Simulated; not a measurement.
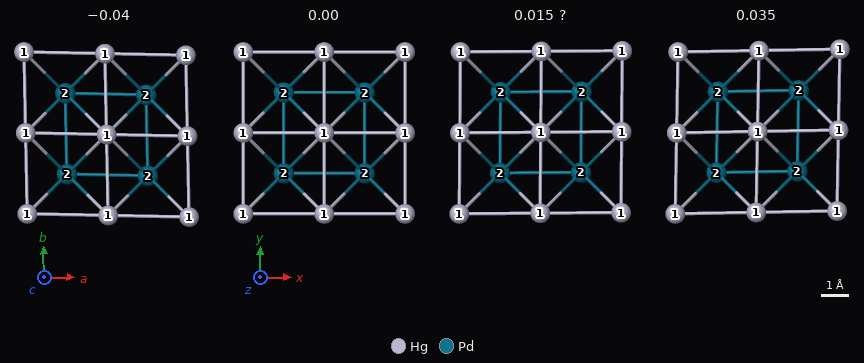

Solid HgPd (P4/mmm): the cell is strained in shear in the xy plane, with the atoms kept at their fractional coordinates. x, y and z are the Cartesian axes of the input. A ball-and-stick model of the cell of the calculation, repeated 2 × 2 × 2 with one cell outlined, seen along the c axis.

The calculation used an electronic-structure code, DFT PBEsol, scalar-relativistic, plane waves, PAW. (plane-wave cutoff 420 eV; k-point mesh 16 × 16 × 14; occupations gaussian; smearing width 0.15 eV; no spin polarisation). Energies (free energies at the smearing named) are counted from the cell as listed in its source, which wasn't relaxed.

```csv
engineering shear strain,E − E(ref) (meV/atom)
−0.040,3.40
−0.020,0.85
0.000,0.00
0.005,0.05
0.010,0.21
0.015,?
0.025,1.33
0.030,1.91
0.035,2.60
```

> Fill in the missing row.

A straight line between the two neighbours gives 0.58 meV/atom. A cubic through the four nearest rows (0.005, 0.010, 0.025, 0.030) gives, with Lagrange weights, (−0.3000)(0.05) + (1.0000)(0.21) + (0.5000)(1.33) + (−0.2000)(1.91) = 0.48 meV/atom. The calculation gives 0.48 meV/atom, so the cubic is right to the digits shown and the straight line 0.10 meV/atom too high, as the curve bends upwards here.

The whole profile:

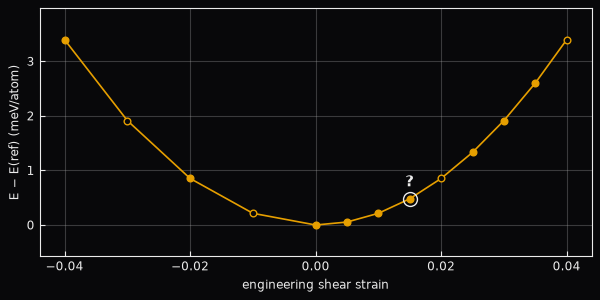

Cost: 9 of the runs behind this (PBEsol single point; inputs of 2 atoms) took 14 to 31 s of wall time each (median 23 s), on one thread of Arm Neoverse V1. Launch command: `dft run input.yaml --threads 1 --pin off --max-ram 2560MiB --backend cpu --events-out ev --progress --plain --runs-dir out`. The hosts were shared, so the times are rough. The program was a development build.
